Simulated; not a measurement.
Given this structure:

```cif
data_structure
_symmetry_space_group_name_H-M 'P 1'
_symmetry_Int_Tables_number 1
_cell_length_a 5.8451
_cell_length_b 5.8451
_cell_length_c 15.3040
_cell_angle_alpha 90.000
_cell_angle_beta 90.000
_cell_angle_gamma 120.000
_cell_volume 452.81
loop_
_atom_site_label
_atom_site_type_symbol
_atom_site_fract_x
_atom_site_fract_y
_atom_site_fract_z
_atom_site_occupancy
Cs1 Cs 0.33333 0.66667 0.91074 1
Cs2 Cs 0.66667 0.33333 0.41074 1
Cs3 Cs 0.66667 0.33333 0.08926 1
Cs4 Cs 0.33333 0.66667 0.58926 1
Ni1 Ni 0.16646 0.83354 0.25000 1
Ni2 Ni 0.83354 0.66709 0.75000 1
Ni3 Ni 0.83354 0.16646 0.75000 1
Ni4 Ni 0.16646 0.33291 0.25000 1
Ni5 Ni 0.33291 0.16646 0.75000 1
Ni6 Ni 0.66709 0.83354 0.25000 1
S1 S 0.33333 0.66667 0.34297 1
S2 S 0.66667 0.33333 0.84297 1
S3 S 0.66667 0.33333 0.65703 1
S4 S 0.33333 0.66667 0.15703 1
S5 S 0.00000 0.00000 0.65745 1
S6 S 0.00000 0.00000 0.15745 1
S7 S 0.00000 0.00000 0.84255 1
S8 S 0.00000 0.00000 0.34255 1
```

Say what kind of structure these coordinates give.

Answer. The structure is one of Cs₂Ni₃S₄. The lattice is primitive hexagonal and the space group P6_3/mmc (No. 194). Content of the cell: 4 Cs, 6 Ni, 8 S (Z = 2). Each Cs has seven S at 3.53 to 3.77 Å. The Ni atoms are each bonded to four S in a distorted square planar arrangement at 2.20 to 2.21 Å. S takes two kinds of site: 4f with four Cs and three Ni (3.53 to 3.77 Å to Cs, 2.21 Å to Ni); 4e with three Cs and three Ni (3.53 Å to Cs, 2.20 Å to Ni). With all bonds counted the structure is a three-dimensional framework. Leaving out the bonds to Cs, what remains is Ni3S4 layers parallel to (001).

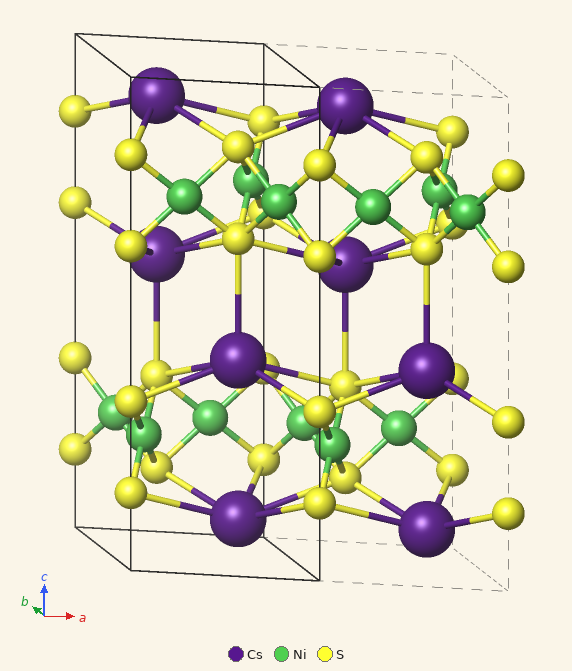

The figure gives a ball-and-stick picture of the atoms, viewed slightly off an axis. The solid frame is a single conventional unit cell within a 2×1×1 block. Colours: caesium purple, nickel green, sulfur yellow.

Starting structure: a structure listed in the Materials Project. Earlier steps of the study may have refined or changed the cell and positions. A calculation with the program used it as input.

The run behind this (18 atoms in its input) took 2.7 min on one NVIDIA H100 GPU, with 4 threads of AMD EPYC 7R13 (Zen 3). The host was shared with other jobs. The program was a development build.
